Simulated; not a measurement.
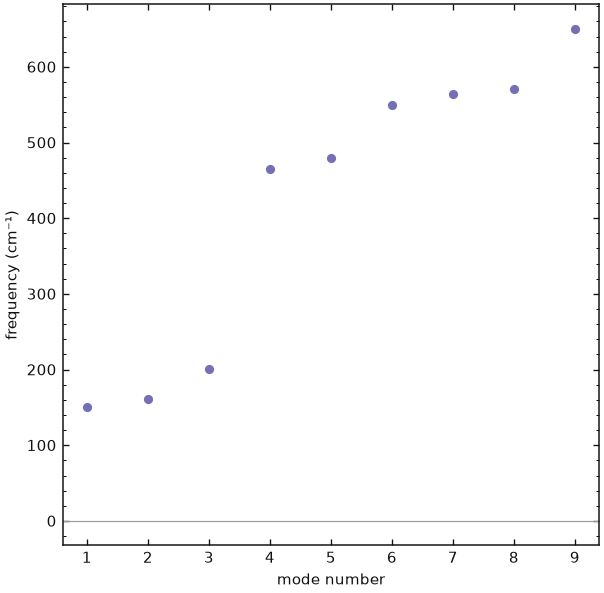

The figure shows the zone-centre optical phonon frequencies (the three acoustic modes are left out) for BW, space group Cmcm (No. 63).

Structure:
```cif
data_structure
_symmetry_space_group_name_H-M 'P 1'
_symmetry_Int_Tables_number 1
_cell_length_a 4.5451
_cell_length_b 4.5451
_cell_length_c 3.1013
_cell_angle_alpha 90.000
_cell_angle_beta 90.000
_cell_angle_gamma 139.036
_cell_volume 42.00
loop_
_atom_site_label
_atom_site_type_symbol
_atom_site_fract_x
_atom_site_fract_y
_atom_site_fract_z
_atom_site_occupancy
B1 B 0.56095 0.43905 0.25000 1
B2 B 0.43905 0.56095 0.75000 1
W1 W 0.85560 0.14440 0.25000 1
W2 W 0.14440 0.85560 0.75000 1
```

How it was computed, with an electronic-structure code: harmonic phonon frequencies at the zone centre with atoms at rest in the given cell, without the long-range term of polar modes, the three translations left out, imaginary frequencies are negative; plane waves with PAW datasets, Γ-centred k mesh. Level: PBE, no spin polarisation.

- wave cutoff: 420 eV
- k mesh: 14×14×14
- occupations: Fermi–Dirac
- smearing width: 0.15 eV
- pressure: 0 GPa
- phonon method: linear response

Question: Are there unstable modes?

Answer: No frequency is imaginary, so the structure is stable to these displacements (zone-boundary modes weren't tested here).

Question: What is the highest frequency?

Answer: The highest mode lies at 649.9 cm⁻¹.

Question: List the optical modes.

Answer: 150.7, 160.6, 200.5, 464.9, 479.9, 550.1, 564.3, 570.2, 649.9 cm⁻¹.

Keep in mind: metal sensitive to the k mesh.

Timing: the PBE phonon run behind this needed 4.6 min (wall time) on one thread of Arm Neoverse V1, with a peak memory of 1.5 GiB. Command: `dft run input.yaml --threads 1 --pin off --max-ram 3072MiB --backend cpu --events-out ev --progress --plain --runs-dir out`. The host was shared with other jobs. The program was a development build.
